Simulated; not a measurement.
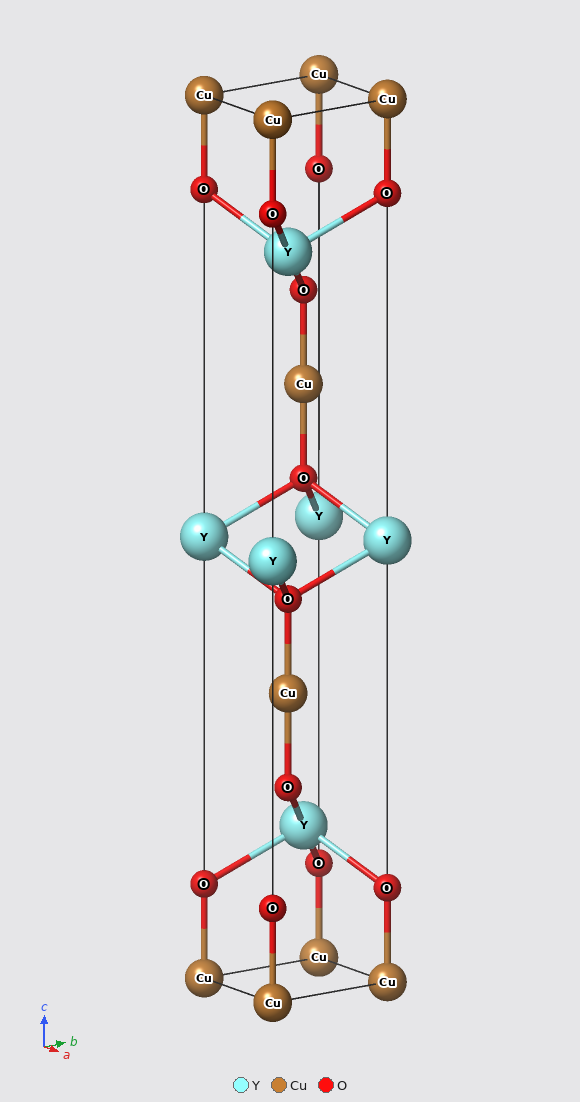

The structure above is drawn in ball-and-stick style and viewed slightly off an axis. The frame is the conventional unit cell; atoms at its boundary are shown with their periodic copies. Cell: a = 3.56 Å, b = 3.56 Å, c = 17.12 Å, α = 90.00°, β = 90.00°, γ = 120.00°.

The cell started as a structure listed in the Materials Project. Earlier steps of the study may have refined or changed the cell and positions. It went into a calculation with the program.

Question: What can be read from this drawing?

Answer: Composition: YCuO2. The structure has R-3m (No. 166) symmetry and a rhombohedral (trigonal R) lattice. The prototype is delafossite (3R) type. With Z = 3, the cell contains 3 Y, 3 Cu, 6 O. Each Y atom is coordinated by six O in a distorted octahedral arrangement at about 2.3 Å. The coordination shell of Cu holds two O in a linear arrangement at about 1.8 Å. O is coordinated by three Y and one Cu in a distorted tetrahedral arrangement (about 2.3 Å to Y, 1.8 Å to Cu). The bonds build a three-dimensional framework.

The calculation used DFT PBE, scalar-relativistic, plane waves, PAW, with a 420 eV plane-wave basis, k-points about 0.23 Å⁻¹ apart, Gaussian smearing of 0.02 eV, no spin polarisation.

Question: Does it come out as a metal, or with a gap?

Answer: A semiconductor at this level, with a gap of 2.66 eV, indirect.

Question: How are the electrons shared out in a Bader analysis?

Answer: Y +2.18 e; Cu +0.51 e; O -1.34 e.

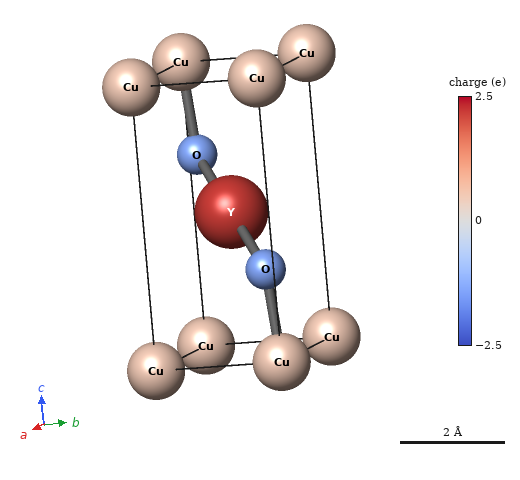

The atoms coloured by those charges. The run's cell of 4 atoms is drawn in a reduced setting, so axes and origin can differ from the first picture.

Question: Are forces and stress small enough to call this relaxed?

Answer: Yes. All forces vanish to within 0.01 eV/Å. The pressure is 0.0 GPa, close to zero.

Time and hardware: a run of the PBE single point behind this (4 atoms in its input) took 57 s of wall time on one thread (processor not recorded). The program was a development build.
